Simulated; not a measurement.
Consider SrLaNiO₄.

Space group I4mm; not relaxed (largest force 0.4 eV/Å); the calculation finds a residual pressure of about −4 GPa at this fixed cell; spin-polarised. It comes out metallic at this level (no Hubbard term), which in such compounds can be an artefact. Net moment 1.0 μB in the 7-atom cell of the calculation; other magnetic orders weren't tried. r2SCAN tends to overestimate the moments of metals. The cell comes from a database of computed structures, not from a measurement.

```xyz
14
Lattice="3.8640 0.0000 0.0000 0.0000 3.8640 0.0000 0.0000 0.0000 12.4732" Properties=species:S:1:pos:R:3 pbc="T T T"
Sr    0.0000    0.0000    4.4920
Sr    1.9320    1.9320   10.7286
La    1.9320    1.9320    1.7394
La    0.0000    0.0000    7.9760
Ni    1.9320    1.9320    6.1963
Ni    0.0000    0.0000   12.4329
O     0.0000    0.0000    2.0359
O     1.9320    1.9320    8.2725
O     1.9320    1.9320    4.1001
O     0.0000    0.0000   10.3367
O     0.0000    1.9320    0.0731
O     1.9320    0.0000    6.3097
O     1.9320    0.0000    0.0731
O     0.0000    1.9320    6.3097
```

The calculation used DFT r2SCAN, scalar-relativistic, plane waves, PAW.

Which states lie at the band edges, or at the Fermi level if it is a metal?

Only one spin has states at and just above the Fermi level: the calculation gives a half-metallic state.
The states at the Fermi level: O 2p (60 %) and Ni 3d (35 %) by Löwdin projection on a minimal orbital set; in space O about 55 %, Ni about 40 %, La little and Sr little.

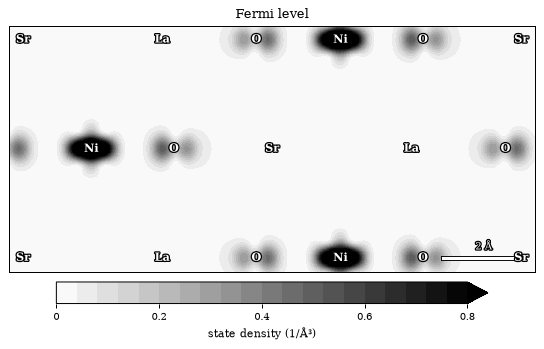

Computed densities of these states (window −0.25 to +0.25 eV about the Fermi level) on the (11̄0) plane of the conventional cell.

Core electrons are frozen (PAW), so the fields are smoothed inside the atomic spheres.

Time and hardware: of two timed runs behind this (inputs of 7 atoms), the shorter took 1.7 min of wall time and the longer 4.3 min, on 2 threads of Arm Neoverse N1. Launch command: `dft run input.yaml --threads 2 --pin off --max-ram 4096MiB --backend cpu --events-out ev --progress --plain --runs-dir out`. The hosts were shared, so the times are rough. The program was a development build.
